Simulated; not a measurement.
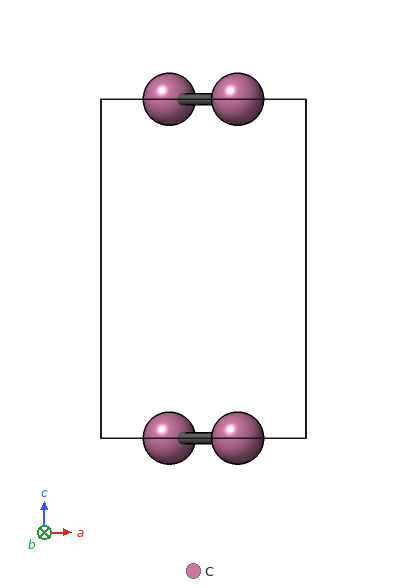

Drawn in the ball-and-stick manner and seen along the b axis. Atoms at the boundary of the unit cell (the box) are drawn once for each face, edge or corner they touch.

The cell measures a = 2.46 Å, b = 2.44 Å, c = 3.57 Å, α = 90.00°, β = 90.00°, γ = 118.92°.

> What is the number of atoms per cell?

2 (carbon), counting shared atoms by their share.

> What is the topology of the bonding, in broad terms?

The bonds build C layers parallel to (001).

It goes back to a structure listed in the Materials Project. The cell was then strained or its atoms displaced on purpose. It was run through an electronic-structure code as a DFT input.

The PBE+D3(BJ) single point behind this (2 atoms in its input) took 58 s (wall time) on one thread of Arm Neoverse V1, with a peak memory of 1 GiB. The host was shared with other jobs. The program was a development build.
